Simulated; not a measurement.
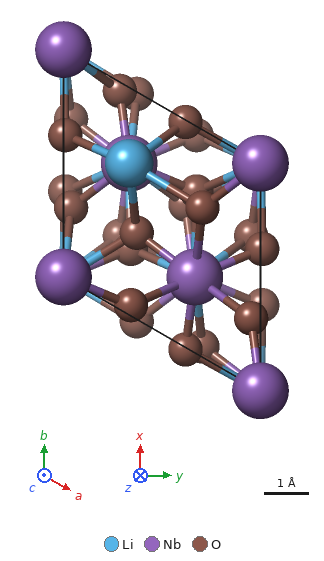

A scan of a crystal of LiNbO₃ (R3c): the cell is strained along y alone, with the atoms kept at their fractional coordinates. x, y and z are the Cartesian axes of the input. The picture shows the reference cell. A ball-and-stick model of the conventional cell (3 times the calculation's cell), repeated 1 × 1 × 1 with one cell outlined, seen along the c axis. Lengths and directions refer to the drawn axes.

All numbers below come from an electronic-structure code, DFT PBE, scalar-relativistic, plane waves, PAW. Set-up: plane-wave cutoff 420 eV; k-point mesh 6 × 6 × 6; occupations gaussian; smearing width 0.05 eV; no spin polarisation. Energies (free energies at the smearing named) are counted from the relaxed crystal.

Input file:
```yaml
crystal:
  lattice:
    - [2.5948427099, 1.4981331371, 4.6721811297]
    - [-2.5948427099, 1.4981331371, 4.6721811297]
    - [0.0, -2.9962662741, 4.6721811297]
  atoms:
    - { symbol: Li, position: [0.2816289705, 0.2816289705, 0.2816289705] }
    - { symbol: Li, position: [0.7816289705, 0.7816289705, 0.7816289705] }
    - { symbol: Nb, position: [0.0004207091, 0.0004207091, 0.0004207091] }
    - { symbol: Nb, position: [0.5004207091, 0.5004207091, 0.5004207091] }
    - { symbol: O, position: [0.1105883052, 0.357966267, 0.7210657481] }
    - { symbol: O, position: [0.7210657481, 0.1105883052, 0.357966267] }
    - { symbol: O, position: [0.357966267, 0.7210657481, 0.1105883052] }
    - { symbol: O, position: [0.2210657481, 0.857966267, 0.6105883052] }
    - { symbol: O, position: [0.857966267, 0.6105883052, 0.2210657481] }
    - { symbol: O, position: [0.6105883052, 0.2210657481, 0.857966267] }
basis:
  ecutwfc: 420
kpoints:
  mp_grid: { grid: [6, 6, 6] }
hamiltonian:
  xc: pbe
scf:
  occupations: { method: gaussian, width: 0.05 }
output:
  forces: true
  stress: true
  eigenvalues: true
```

Launched with:
```bash
dft run input.yaml --threads 2 --pin off --max-ram 5120MiB --backend cpu --events-out ev --progress --plain --runs-dir out
```

> Predict the energy profile (the strain: −0.1500, −0.1125, −0.0750, −0.0375, 0.0000, 0.0375, 0.0750, 0.1125, 0.1312, 0.1500).

```
 strain  energy change (meV/atom)
−0.1500                       374
−0.1125                       195
−0.0750                        81
−0.0375                        19
 0.0000                         0
 0.0375                        16
 0.0750                        61
 0.1125                       127
 0.1312                       167
 0.1500                       211
```

Of the computed points the lowest is at the strain 0.00, 0 meV/atom. The distortion takes the space group from R3c to Cc. At the strain −0.15 the cell of the drawing goes a 5.190 → 4.618 Å, γ 120.0° → 124.2°.

The computed profile:

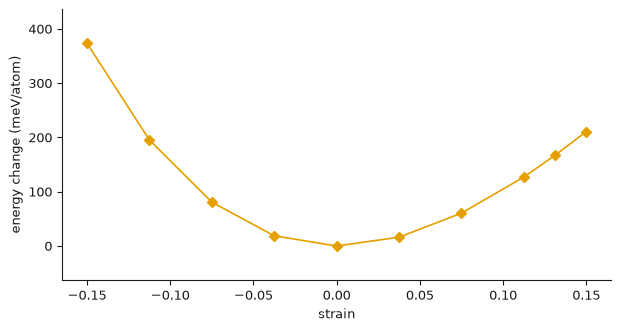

Run times: 10 of the runs behind this (PBE single point; inputs of 10 atoms) took 14 to 40 s of wall time each (median 29 s), on 2 threads of Intel Xeon at 2.5 GHz (Skylake/Cascade Lake). The hosts were shared, so the times are rough. The program was a development build.
